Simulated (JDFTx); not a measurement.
# MnSe (F-43m) in JDFTx: reference runs

Aim: a first look at MnSe with PBEsol, on the cell as given.

Everything below comes from runs of JDFTx 1.7.0 (patched build). Logs are shortened: lines on timing, memory, paths and dates and some standing lists are left out, and cuts for length are marked. The log counts tension as positive stress, the text compression.

## 1. The structure

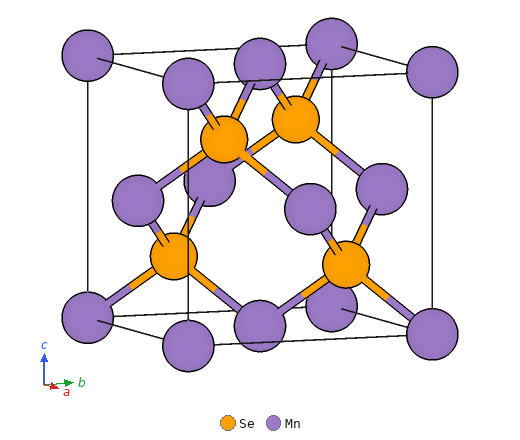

The structure, seen slightly off an axis (selenium orange, manganese light purple).

## 2. Single point, PBEsol, collinear spin, ferromagnetic start

The input, MnSe.in:

```
lattice \
    0.0000000000     5.4991030227     5.4991030227 \
    5.4991030227     0.0000000000     5.4991030227 \
    5.4991030227     5.4991030227     0.0000000000
coords-type Lattice
ion Se     0.7500000000     0.7500000000     0.7500000000 1
ion Mn     0.0000000000     0.0000000000     0.0000000000 1

ion-species pseudo/Se.upf
ion-species pseudo/Mn.upf
elec-cutoff 48 384
elec-ex-corr gga-PBEsol
kpoint-folding 8 8 8
elec-smearing Fermi 0.0018374661
elec-n-bands 25
spintype z-spin
initial-magnetic-moments Mn 4
elec-initial-magnetization 4 no
electronic-SCF nIterations 100 energyDiffThreshold 1e-09
electronic-minimize nIterations 30 energyDiffThreshold 1e-7
converge-empty-states yes
forces-output-coords Cartesian

dump-name run.$VAR
dump End Ecomponents EigStats BandEigs Kpoints Forces Stress ElecDensity Dtot
```

Potentials or basis: PseudoDojo-SR-PBEsol-0.4.1-standard with smoothed tails.

Launch:

```console
> jdftx -c 1 -i MnSe.in -o MnSe.out
```

The program printed:

```text
*************** JDFTx 1.7.0 (patched build) ***************

Input parsed successfully to the following command list (including defaults):
[... the input with its defaults ...]

---------- Setting up symmetries ----------

Found 48 point-group symmetries of the bravais lattice
Found 24 space-group symmetries with basis
Applied RMS atom displacement 0 bohrs to make symmetries exact.

---------- Initializing the Grid ----------
R =
[            0       5.4991       5.4991  ]
[       5.4991            0       5.4991  ]
[       5.4991       5.4991            0  ]
unit cell volume = 332.587
G =
[  -0.571292   0.571292   0.571292  ]
[   0.571292  -0.571292   0.571292  ]
[   0.571292   0.571292  -0.571292  ]
Minimum fftbox size, Smin = [  72  72  72  ]
Chosen fftbox size, S = [  72  72  72  ]

---------- Initializing tighter grid for wavefunction operations ----------
R =
[            0       5.4991       5.4991  ]
[       5.4991            0       5.4991  ]
[       5.4991       5.4991            0  ]
unit cell volume = 332.587
G =
[  -0.571292   0.571292   0.571292  ]
[   0.571292  -0.571292   0.571292  ]
[   0.571292   0.571292  -0.571292  ]
Minimum fftbox size, Smin = [  52  52  52  ]
Chosen fftbox size, S = [  54  54  54  ]

---------- Exchange Correlation functional ----------
Initalized PBEsol GGA exchange.
Initalized PBEsol GGA correlation.

---------- Setting up pseudopotentials ----------
Width of ionic core gaussian charges (only for fluid interactions / plotting) set to 0

Reading pseudopotential file 'pseudo/Se.upf':
  'Se' pseudopotential, 'PBESOL' functional
  Generated using ONCVPSP code by D. R. Hamann
  16 valence electrons, 3 orbitals, 6 projectors, 1001 radial grid points, with lMax = 2
    3D    l: 2   occupation: 10.0   eigenvalue: -1.952113
    4S    l: 0   occupation:  2.0   eigenvalue: -0.635470
    4P    l: 1   occupation:  4.0   eigenvalue: -0.239251
  Core radius for overlap checks: 1.83 bohrs.

Reading pseudopotential file 'pseudo/Mn.upf':
  'Mn' pseudopotential, 'PBESOL' functional
  Generated using ONCVPSP code by D. R. Hamann
  15 valence electrons, 4 orbitals, 6 projectors, 1001 radial grid points, with lMax = 2
    3S    l: 0   occupation:  2.0   eigenvalue: -3.147368
    3P    l: 1   occupation:  6.0   eigenvalue: -2.002196
    3D    l: 2   occupation:  5.0   eigenvalue: -0.249683
    4S    l: 0   occupation:  2.0   eigenvalue: -0.188339
[... 24 lines left out ...]
Se pseudo-atom occupations:   s ( 2 )  p ( 4 )  d ( 10 )
Mn (M=4) pseudo-atom majority spin occupations:   s ( 1 0.5 )  p ( 3 )  d ( 5 )
Mn (M=4) pseudo-atom minority spin occupations:   s ( 1 0 )  p ( 3 )  d ( 1.5 )
	FillingsUpdate:  mu: +0.930919395  nElectrons: 31.000000  magneticMoment: [ Abs: 0.22738  Tot: +0.22647 ]
LCAOMinimize: Iter:   0  F: -207.4908878372913250  |grad|_K:  1.406e-02  alpha:  1.000e+00
	FillingsUpdate:  mu: +0.916649831  nElectrons: 31.000000  magneticMoment: [ Abs: 0.39546  Tot: +0.39507 ]
LCAOMinimize: Iter:   1  F: -208.1582963630356176  |grad|_K:  1.306e-02  alpha:  9.022e-02  linmin: -5.302e-02  cgtest:  9.433e-01
LCAOMinimize: Encountered beta<0, resetting CG.
[... 30 lines of inner loops ...]
LCAOMinimize: Encountered beta<0, resetting CG.
	FillingsUpdate:  mu: +0.336408780  nElectrons: 31.000000  magneticMoment: [ Abs: 4.94133  Tot: +4.94133 ]
LCAOMinimize: Iter:  12  F: -215.2080066902801718  |grad|_K:  2.075e-07  alpha:  8.946e-01  linmin:  1.035e-04  cgtest: -7.761e-04
LCAOMinimize: Converged (|Delta F|<1.000000e-06 for 2 iters).

-------- Electronic minimization -----------
Will mix electronic density at each iteration.
	FillingsUpdate:  mu: +0.336408780  nElectrons: 31.000000  magneticMoment: [ Abs: 4.94133  Tot: +4.94133 ]
	FillingsUpdate:  mu: +0.318888323  nElectrons: 31.000000  magneticMoment: [ Abs: 4.94133  Tot: +4.94133 ]
SCF: Cycle:  0   F: -215.257990103248119   dF: -4.998e-02   |Residual|: 1.107e-01   |deigs|: 1.289e-01
	FillingsUpdate:  mu: +0.308769844  nElectrons: 31.000000  magneticMoment: [ Abs: 4.83559  Tot: +4.83531 ]
SCF: Cycle:  1   F: -215.264310623748372   dF: -6.321e-03   |Residual|: 4.154e-02   |deigs|: 2.053e-02
	FillingsUpdate:  mu: +0.309153406  nElectrons: 31.000000  magneticMoment: [ Abs: 4.85028  Tot: +4.85007 ]
SCF: Cycle:  2   F: -215.265367417200252   dF: -1.057e-03   |Residual|: 1.532e-02   |deigs|: 6.145e-03
	FillingsUpdate:  mu: +0.309800490  nElectrons: 31.000000  magneticMoment: [ Abs: 4.88462  Tot: +4.88459 ]
SCF: Cycle:  3   F: -215.265453739279565   dF: -8.632e-05   |Residual|: 5.701e-03   |deigs|: 1.969e-03
	FillingsUpdate:  mu: +0.309927635  nElectrons: 31.000000  magneticMoment: [ Abs: 4.89475  Tot: +4.89462 ]
SCF: Cycle:  4   F: -215.265456742254912   dF: -3.003e-06   |Residual|: 2.332e-03   |deigs|: 2.805e-04
	FillingsUpdate:  mu: +0.310065920  nElectrons: 31.000000  magneticMoment: [ Abs: 4.89352  Tot: +4.89344 ]
SCF: Cycle:  5   F: -215.265457837553328   dF: -1.095e-06   |Residual|: 7.295e-04   |deigs|: 2.361e-04
	FillingsUpdate:  mu: +0.310130649  nElectrons: 31.000000  magneticMoment: [ Abs: 4.89195  Tot: +4.89185 ]
SCF: Cycle:  6   F: -215.265458066375373   dF: -2.288e-07   |Residual|: 2.743e-04   |deigs|: 8.134e-05
	FillingsUpdate:  mu: +0.310139643  nElectrons: 31.000000  magneticMoment: [ Abs: 4.89191  Tot: +4.89183 ]
SCF: Cycle:  7   F: -215.265458125732778   dF: -5.936e-08   |Residual|: 1.551e-04   |deigs|: 5.139e-05
	FillingsUpdate:  mu: +0.310161610  nElectrons: 31.000000  magneticMoment: [ Abs: 4.89192  Tot: +4.89183 ]
SCF: Cycle:  8   F: -215.265458153564254   dF: -2.783e-08   |Residual|: 4.596e-05   |deigs|: 4.542e-05
	FillingsUpdate:  mu: +0.310163887  nElectrons: 31.000000  magneticMoment: [ Abs: 4.89194  Tot: +4.89185 ]
SCF: Cycle:  9   F: -215.265458161023645   dF: -7.459e-09   |Residual|: 2.064e-05   |deigs|: 2.020e-05
	FillingsUpdate:  mu: +0.310164267  nElectrons: 31.000000  magneticMoment: [ Abs: 4.89194  Tot: +4.89185 ]
SCF: Cycle: 10   F: -215.265458164845853   dF: -3.822e-09   |Residual|: 1.508e-05   |deigs|: 4.569e-05
	FillingsUpdate:  mu: +0.310165479  nElectrons: 31.000000  magneticMoment: [ Abs: 4.89193  Tot: +4.89184 ]
SCF: Cycle: 11   F: -215.265458165765409   dF: -9.196e-10   |Residual|: 5.161e-06   |deigs|: 2.213e-05
	FillingsUpdate:  mu: +0.310165339  nElectrons: 31.000000  magneticMoment: [ Abs: 4.89193  Tot: +4.89185 ]
SCF: Cycle: 12   F: -215.265458166299027   dF: -5.336e-10   |Residual|: 2.825e-06   |deigs|: 3.113e-05
SCF: Converged (|Delta E|<1.000000e-09 for 2 iters).

Setting wave functions to eigenvectors of Hamiltonian
Converging empty states (this may take a while): |deigs|: 1.354e-04

# Stress tensor in Cartesian coordinates [Eh/a0^3]:
[  1.43083e-06            0            0  ]
[            0  1.43083e-06            0  ]
[            0            0  1.43083e-06  ]

# Ionic positions in lattice coordinates:
ion Se   0.750000000000000   0.750000000000000   0.750000000000000 1
ion Mn   0.000000000000000   0.000000000000000   0.000000000000000 1

# Forces in Cartesian coordinates:
force Se  -0.000000000000000  -0.000000000000000   0.000000000000000 1
force Mn   0.000000000000000   0.000000000000000  -0.000000000000000 1

# Energy components:
   Eewald =     -117.7577466984059100
       EH =       76.2652546913857776
     Eloc =     -213.0830512613981114
      Enl =      -60.0783660426588213
      Exc =      -42.1685109412056747
 Exc_core =       14.6451839874864032
       KE =      126.9120432572839974
-------------------------------------
     Etot =     -215.2651930075123801
       TS =        0.0002651587866396
-------------------------------------
        F =     -215.2654581662990267

IonicMinimize: Iter:   0  F: -215.265458166299027  |grad|_K:  2.968e-35
IonicMinimize: Converged (|grad|_K<1.000000e-04).

#--- Lowdin population analysis ---
# oxidation-state Se -0.841
# magnetic-moments Se +0.235
# oxidation-state Mn +1.000
# magnetic-moments Mn +4.573

Dumping 'run.eigStats' ...
	eMin: -2.689665 at state 0 ( [ +0.000000 +0.000000 +0.000000 ] spin 1 )
	HOMO: +0.310099 at state 56 ( [ +0.125000 +0.500000 -0.375000 ] spin -1 )
	mu  : +0.310165
	LUMO: +0.310650 at state 57 ( [ +0.250000 +0.500000 -0.250000 ] spin -1 )
	eMax: +0.871316 at state 46 ( [ +0.000000 +0.375000 +0.375000 ] spin -1 )
	HOMO-LUMO gap: +0.000551
	Optical gap  : +0.023031 at state 56 ( [ +0.125000 +0.500000 -0.375000 ] spin -1 )
Done!
```

It took 8.6 min on 1 thread of Intel Xeon at 2.70GHz, shared host; peak memory 0.4 GiB.

Results:

- Free energy: -5857.6715 eV
- Pressure: 0.0 GPa
- Band gap on the k mesh: none (metal or under the smearing width)
- Net moment: 4.89 μB per cell
- Absolute moment: 4.89 μB per cell
- Site moments: Se +0.23; Mn +4.57 μB
- Loewdin charges: Se -0.84; Mn +1.00 e

Levels at points of the mesh, in eV from the Fermi level:
Spin up:
```
           k point  band 16  band 17  band 18  band 19  band 20
(0.00, 0.00, 0.00)     0.30     0.30     0.30     0.55     5.40
(0.00, 0.00, 0.50)    -3.07    -0.76    -0.76     2.42     5.86
(0.00, 0.50, 0.50)    -2.90    -2.22    -2.22     2.32     3.80
```
Spin down:
```csv
k point,band 11,band 12,band 13,band 14,band 15,band 16
"(0.00, 0.00, 0.00)",-2.96,-2.96,-2.96,0.78,0.78,1.49
"(0.00, 0.00, 0.50)",-5.01,-2.91,-2.91,0.79,0.88,0.88
"(0.00, 0.50, 0.50)",-4.91,-3.08,-3.08,-0.02,0.74,1.12
```

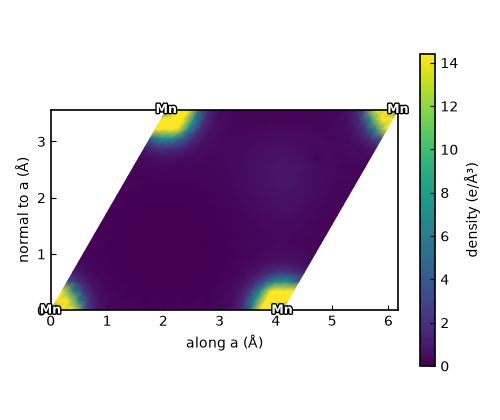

Electron density as the program wrote it (valence pseudo-density on the plane-wave grid) in the ac plane at y = 0.000 (fractional), which holds Mn.

Caveat: the atomic charges don't sum to the cell's charge; a cell with one magnetic atom can't hold antiferromagnetic order, which such compounds often take; semilocal functionals often make such compounds metallic where correlation or magnetic order opens a gap, which also shifts bond lengths. With open d or f shells a metallic result of PBEsol can be an artefact of self-interaction; +U or a hybrid may open a gap.
